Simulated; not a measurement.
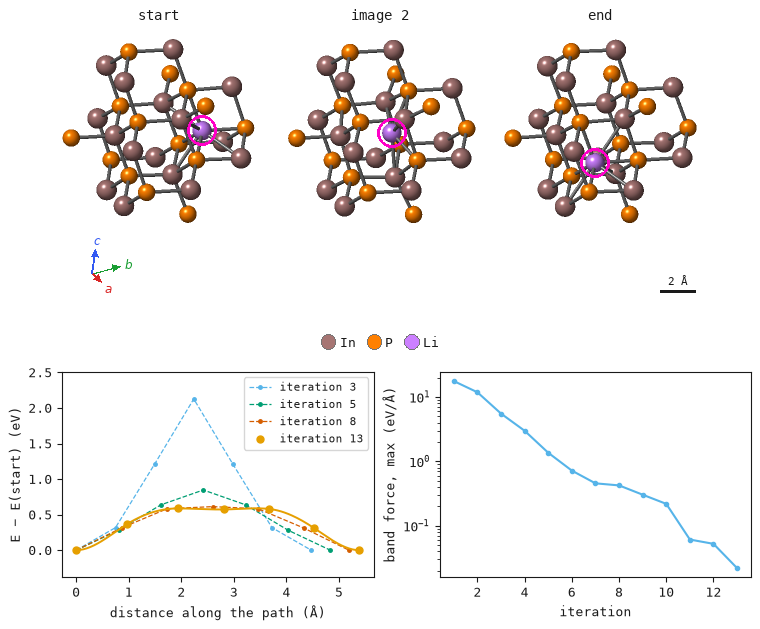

A nudged-elastic-band calculation for a defect cell of composition LiIn8P8 (17 atoms in the cell). Images are numbered from 0 (start) to 6 (end). The plot follows the band through its iterations. A ball-and-stick model of the atoms within 6.3 Å of the middle of the path, seen slightly off an axis. The moving atom is ringed, with any periodic copies. Bonds to atoms that aren't drawn are left out.

All numbers below come from DFT PBE, scalar-relativistic, plane waves, PAW. Run with plane-wave cutoff 420 eV; k-point mesh 3 × 3 × 3; Gaussian smearing 0.02 eV; 5 movable images; climbing image.

### Judge this run.

The run is converged, with reservations. The band converged in 13 iterations. The largest component of the band force went from 18 to 0.022 eV/Å. The climbing image converged on the top of the path. Its curvatures weren't checked. The first iteration put the highest image at 6.71 eV. The two ends have the same energy, and the highest point, image 2, lies 0.59 eV above the start.

Limits of the set-up: the periodic images lie only 8.4 Å apart, so the values are limited by the cell's size.

The run took 12 min on 4 threads of Intel(R) Xeon(R) 6975P-C (Granite Rapids), with other jobs on the host, peak memory 3.2 GiB.
